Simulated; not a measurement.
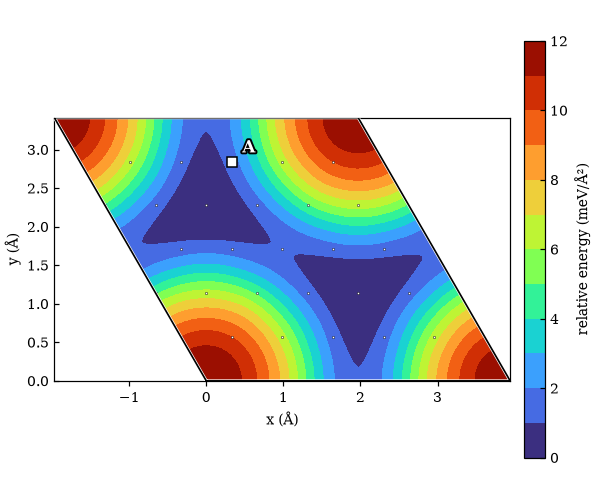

A bilayer of two TePt sheets, the upper one turned by 180 degrees about the normal (8 atoms in the cell). 
- The upper layer of a bilayer is slid over the lower one; relaxed at each slide: the heights of all atoms; the origin of the map has Te5 above Te4.
- Places are given modulo a cell vector. The map is drawn in real space over the plane of the slide.
- The grid has 6 × 6 points; 7 points were computed and 29 follow by symmetry.
- All energies are given in meV/Å² relative to the lowest grid point.
- Method: DFT PBE+D3(BJ), scalar-relativistic, plane waves, PAW. Settings: cutoff 420 eV, k-mesh 9×9×1, gaussian smearing 0.1 eV, no spin polarisation.

Drawn: filled contours, dots at the grid points, the outline of one cell of the plane, the point A. Between grid points the surface is interpolated.

Question: Is A at rest? If not, where is it pushed?

Answer: A, at (3/6, 5/6) of the cell vectors, is not a stationary point. The computed force is 0.072 eV/Å in the plane, pointing left in the picture (components −0.067 and −0.024 eV/Å, for the cell of 13.46 Å², or 5.3 meV/Å² for each Å).

PAW datasets: the set soft_1.

Time and hardware: the run behind this (8 atoms in its input) took 73 min (wall time) on one thread of Arm Neoverse V1. Command: `dft run input.yaml --threads 1 --pin off --max-ram 3072MiB --backend cpu --events-out ev --progress --plain --runs-dir out`. The host was shared, so the time is rough. The program was a development build.
